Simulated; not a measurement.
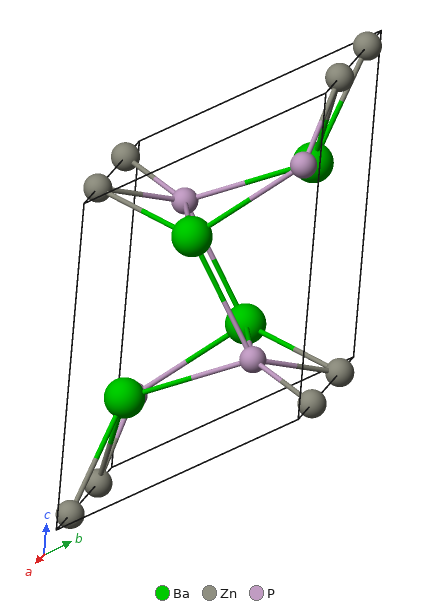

We look at a ball-and-stick model of the crystal slightly off an axis. Lines trace the edges of the simulation cell.

All computed values are from the program, DFT, PAW plane waves, r2SCAN. Settings: a 500 eV plane-wave basis, k-points on a 4×4×4 grid, Fermi-Dirac smearing of 0.05 eV, no spin polarisation.

List the Bader charges.

Ba +1.33 e; Zn +0.48 e; P -1.57 e.

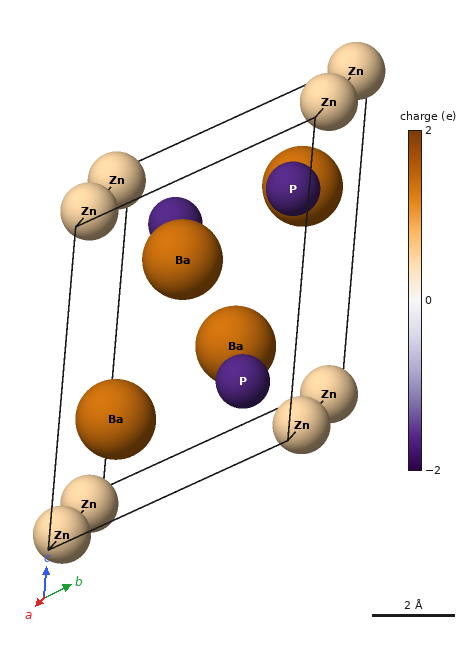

The atoms coloured by those charges.

The structure was taken from a structure as deposited in the Crystallography Open Database, scaled to 97.5 % of the listed volume. The final geometry of a relaxation with DFT, PAW plane waves, r2SCAN is shown.

The run behind this (10 atoms in its input) needed 2.7 min on 2 threads of Arm Neoverse V2. The host was shared, so the time is rough. The program was a development build.
